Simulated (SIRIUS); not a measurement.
**A series of single points on YN**

System: YN (F-43m, 2 atoms in the cell).
Method: Kohn-Sham DFT of a periodic cell, PBEsol, dojo-sr-pbesol-0.4.1-standard, no spin polarisation (SIRIUS 7.10.0).

The 7 runs differ only in the geometry, by an even scaling of the cell at fixed fractional positions. The structure derives from a Materials Project entry.

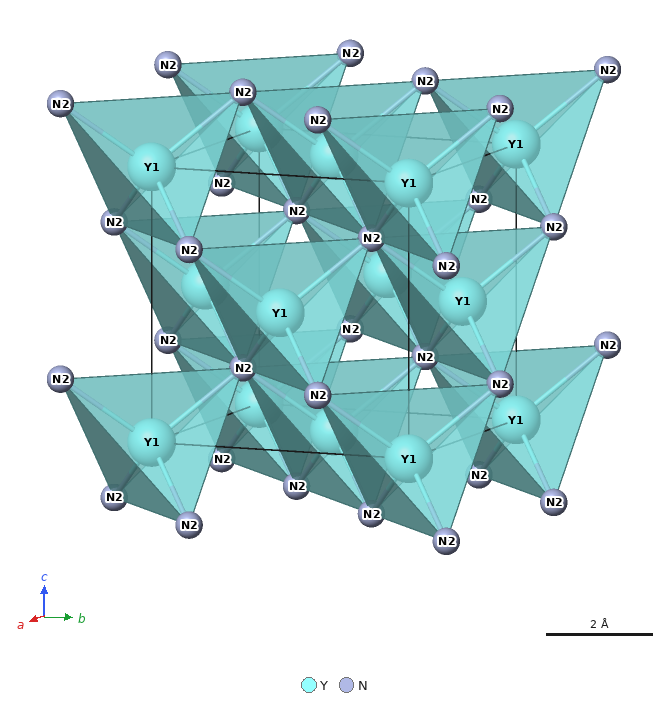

Figure 1. The structure of run 4 (polyhedral view of the cell 4 times as large as that of the calculation, set on its symmetry axes, seen slightly off an axis; polyhedra are completed across the faces of the cell; atoms are numbered from 1 in the order of the input). An atom can appear more than once, as a periodic image.

### Input of run 4
```
{
  "control": {
    "processing_unit": "cpu",
    "verbosity": 2,
    "num_bands_to_print": 15,
    "print_forces": true,
    "print_stress": true
  },
  "parameters": {
    "electronic_structure_method": "pseudopotential",
    "xc_functionals": ["XC_GGA_X_PBE_SOL", "XC_GGA_C_PBE_SOL"],
    "gk_cutoff": 9.2,
    "pw_cutoff": 18.4,
    "ngridk": [9, 9, 9],
    "shiftk": [0, 0, 0],
    "smearing": "fermi_dirac",
    "smearing_width": 0.0018374661,
    "num_bands": 15,
    "num_mag_dims": 0,
    "num_dft_iter": 100,
    "energy_tol": 1e-08,
    "density_tol": 1e-06
  },
  "iterative_solver": {
    "type": "davidson",
    "min_tolerance": 1e-09,
    "tolerance_scale": [0.1, 0.25]
  },
  "mixer": {
    "type": "anderson",
    "beta": 0.7,
    "max_history": 8
  },
  "settings": {
    "tol_ne": 1e-10,
    "pseudo_grid_cutoff": 6.5
  },
  "unit_cell": {
    "lattice_vectors": [
      [0.0, 5.003981549926, 5.003981549926],
      [5.003981549926, 0.0, 5.003981549926],
      [5.003981549926, 5.003981549926, 0.0]
    ],
    "atom_coordinate_units": "lattice",
    "atom_types": ["Y", "N"],
    "atom_files": {
      "N": "N.json",
      "Y": "Y.json"
    },
    "atoms": {
      "Y": [
        [0.0, 0.0, 0.0]
      ],
      "N": [
        [0.25, 0.25, 0.25]
      ]
    }
  }
}
```

Command:
```bash
upf_to_json N.upf
upf_to_json Y.upf
OMP_NUM_THREADS=1 sirius.scf --input=sirius.json --output=out.json --task=0
```

Lattice vectors (Å) and fractional positions of run 4:
```
   0.000000    2.647993    2.647993
   2.647993    0.000000    2.647993
   2.647993    2.647993    0.000000
Y   0.000000  0.000000  0.000000
N   0.250000  0.250000  0.250000
```

Run 5 differs from it as follows:
```diff
-      [0.0, 5.003981549926, 5.003981549926],
-      [5.003981549926, 0.0, 5.003981549926],
-      [5.003981549926, 5.003981549926, 0.0]
+      [0.0, 5.037121466458, 5.037121466458],
+      [5.037121466458, 0.0, 5.037121466458],
+      [5.037121466458, 5.037121466458, 0.0]
```

### Results, with one run withheld

| run | volume per atom (Å³) | free energy per atom, from the lowest run given (meV) | pressure (GPa) | gap on the mesh (eV) |
| --- | --- | --- | --- | --- |
| 1 | 17.453 | 3.32 | 2.76 | 2.17 |
| 2 | 17.825 | 0.00 | 0.13 | 2.11 |
| 3 | 18.196 | 2.48 | −2.24 | 2.06 |
| 4 | 18.567 | 10.20 | −4.39 | 2.01 |
| 5 | 18.939 | ? | ? | ? |
| 6 | 19.310 | 39.40 | −8.09 | 1.91 |
| 7 | 19.681 | 60.01 | −9.68 | 1.86 |

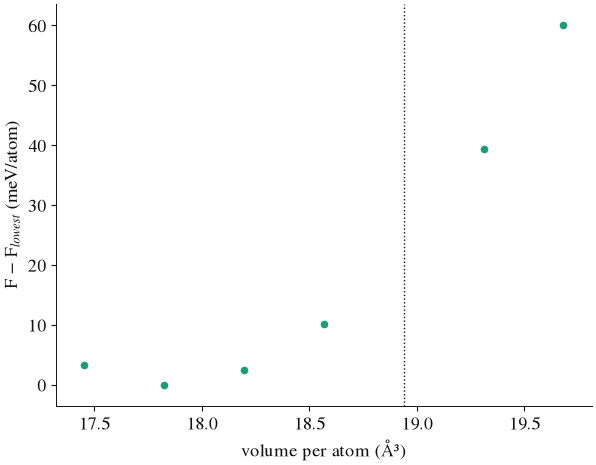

Figure 2. Free energy per atom of the runs given; the dotted line marks run 5.

Fit the runs given and predict run 5.

A cubic polynomial in V^(−2/3) (the Birch–Murnaghan form), fitted to the 6 runs given, misses them by at most 0.01 meV per atom. With x = V^(−2/3) − 0.14308 Å⁻², it reads F = 7.8707 − 4695.9 x + 7.0102e+05 x² − 3.6219e+05 x³ (meV per atom). At run 5 it gives 22.67 meV per atom, and the run itself gives 22.65. The slope of the fit gives a pressure −dF/dV of −6.33 GPa there, and the run prints −6.34 GPa. The fit has its minimum at 17.845 Å³ per atom, where V d²F/dV² gives 119 GPa: the bulk modulus at this level, since symmetry fixes the shape and the positions. The gap on the mesh goes, without turning, from 2.17 eV in run 1 to 1.86 eV in run 7; run 5 has 1.96 eV. These are gaps of this functional on this mesh, which can miss the band edges; they aren't the measured gap.

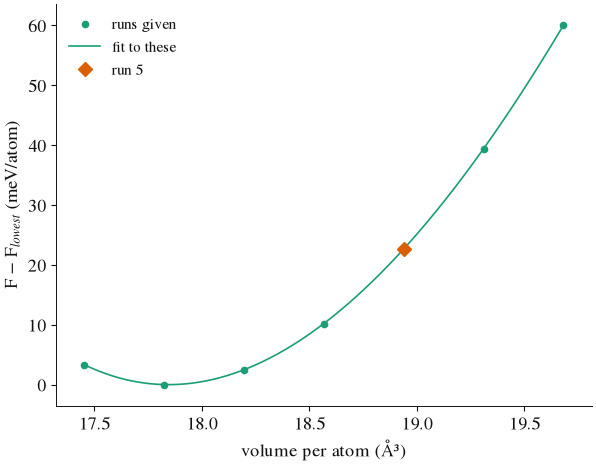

Figure 3. The fit and the withheld run.

### Some lines of the output (run 5)
```
[...]
[find] band gap (eV)                  :       1.95842520
[find] Efermi                         :       0.33190274
[find] Total energy                   :     -51.22978999 (Ha),    -102.45957998 (Ry)
[find] Free energy (E-TS)             :     -51.22978999 (Ha),    -102.45957998 (Ry)
[find] band gap (eV)                  :       1.96091616
[find] Efermi                         :       0.33193449
[find] Total energy                   :     -51.22979000 (Ha),    -102.45958001 (Ry)
[find] Free energy (E-TS)             :     -51.22979000 (Ha),    -102.45958001 (Ry)
[find] band gap (eV)                  :       1.96093524
[find] Efermi                         :       0.33192840
[find] band gap (eV)                  :       1.96090738
[find] Efermi                         :       0.33192955
[find] band gap (eV)                  :       1.96084008
[find] Efermi                         :       0.33192905
```

Timing: 7 timed runs behind this (PBEsol single point; inputs of 2 atoms) took 45 to 53 s of wall time each (median 49 s), on one thread of Arm Neoverse V1. The hosts were shared, so the times are rough.
